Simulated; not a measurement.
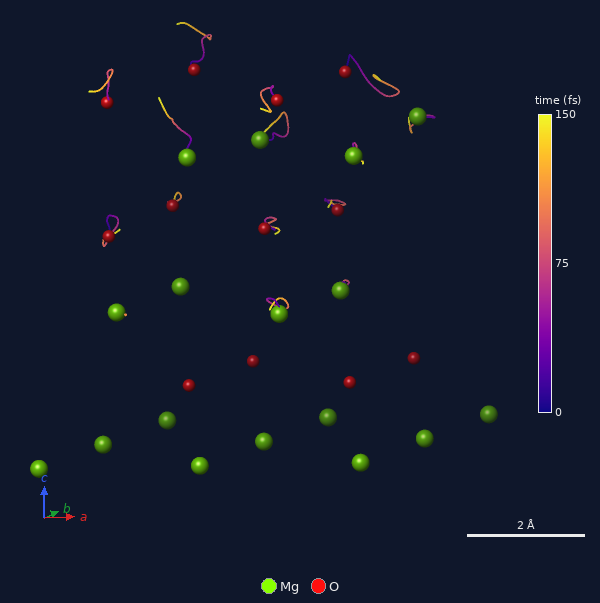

Molecular dynamics of a slab of MgO(111) (24 atoms in the cell), 150 fs long. It starts from the last geometry of an earlier run, with fresh velocities. Lines trace each atom's path, coloured by time; spheres stand at the starting positions. Fixed atoms have no trace. Seen slightly off an axis in the simulation cell, with the vacuum cut short.

Level of theory: DFT PBE, scalar-relativistic, plane waves, PAW. Set-up: plane-wave cutoff 420 eV; k-point mesh 2 × 2 × 1; Fermi-Dirac smearing 0.002 eV; 8 atoms held fixed; Langevin thermostat (NVT); set temperature 1000 K; time step 1 fs; friction 0.005 per fs.

What do the traces tell about the motion?

Answer. In the second half of the run the atoms are, in the root-mean-square, this far from where they began (common drift taken out): O 0.56 Å, Mg 0.53 Å. Against the typical shortest distance between atoms in the first frame, about 1.9 Å these are large excursions, but over 150 fs one can't yet tell strong vibration from the start of diffusion. Bond changes: one O–O bond forms at about 38 fs. The mean temperature in the second half is 1185 K (standard deviation 285 K). The temperature is still climbing (1032 K in the second quarter, 1404 K in the last), so the run isn't equilibrated. The potential energy in the second half lies on average 3.6 meV per atom above the first frame. The smearing is very narrow for so coarse a k-point mesh, which makes the forces of a metal noisy.

Limits of the set-up: the k-point mesh may be coarse for a cell with partly filled bands.

The run took 34 min on 2 threads of Arm Neoverse V1 (shared host), peak memory 1.3 GiB.

PAW datasets: the set soft_1.
